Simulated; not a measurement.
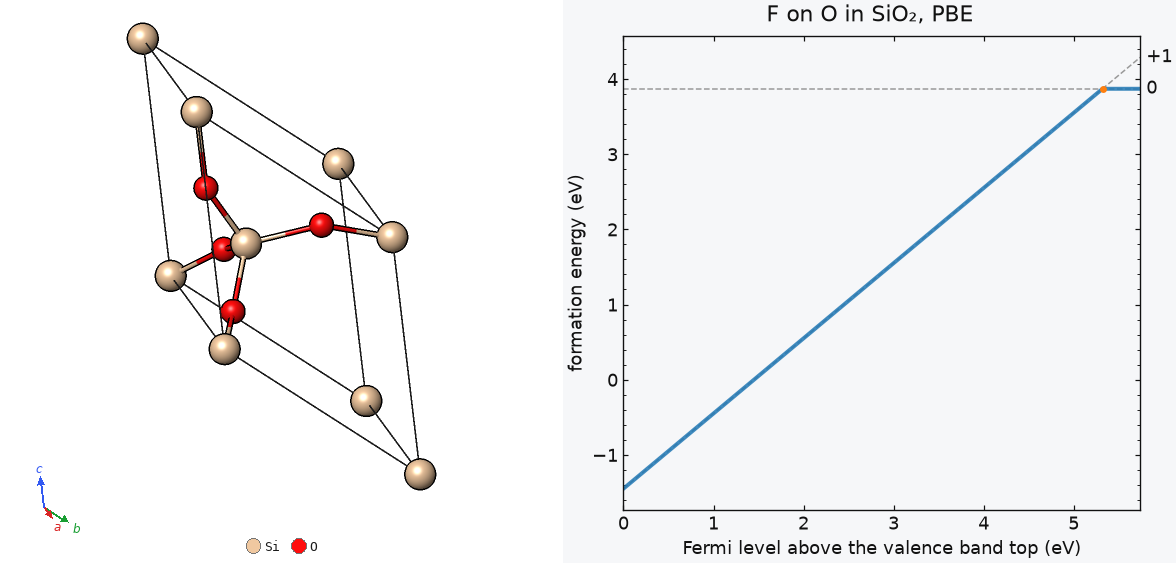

The figure shows the formation energy of each charge state against the Fermi level for F on O in SiO₂. The thick line follows the lowest charge state; the axis spans the host's computed gap. The cell is drawn beside the plot.

Cell as given: a = 5.120 Å, b = 5.120 Å, c = 5.120 Å, α = 121.21°, β = 121.21°, γ = 87.91°; 6 atoms.

Method: plane-wave DFT with PAW datasets, no spin-orbit coupling: charge states of a defect in a supercell, each relaxed, energies with the Fermi level at the host's valence band top, point-charge and alignment terms added, levels over that top; states with a carrier in a band of the host get no energy and no level, and a charge is named only where none of them lies lower; host gap over the whole zone. Level: PBE.

| setting | value |
| --- | --- |
| host atoms in supercell | 24 |
| wave cutoff | 420 eV |
| k mesh | 2×2×2 |
| k shift | (0.5, 0.5, 0.5) (mesh steps) |
| xc grid | 2 |
| gaussian smearing | 0.02 eV |
| start displacement | 0 Å |
| electrons started on | no chosen atoms |
| host gap | 5.738 eV |

Question: At which Fermi levels does the stable charge change?

Answer: The stable charge changes at 5.32 eV (+1/0) above the valence band top.

Question: Which charge is stable in p-type, intrinsic and n-type conditions?

Answer: The lowest state is +1 at the valence band top, +1 at mid-gap and 0 at the conduction band bottom, 5.74 eV higher.

Question: What is the formation energy at mid-gap?

Answer: With the Fermi level at mid-gap the formation energy is 1.4 eV against the elements' standard states.

Limits of the calculation: no random start, atoms held to the supercell's symmetry; potential alignment in doubt; small supercell.

Wall times with 24 atoms in the input: PBE single point, 1.7 s; PBE relaxation (2 runs), 15 to 48 s each. They ran on 8 threads of Arm Neoverse V1. Launch command: `dft run input.yaml --threads 8 --pin off --max-ram 16384MiB --backend cpu --events-out ev --progress --plain --runs-dir out`. This isn't a like-for-like benchmark. The machines were shared with other jobs. The program was a development build.
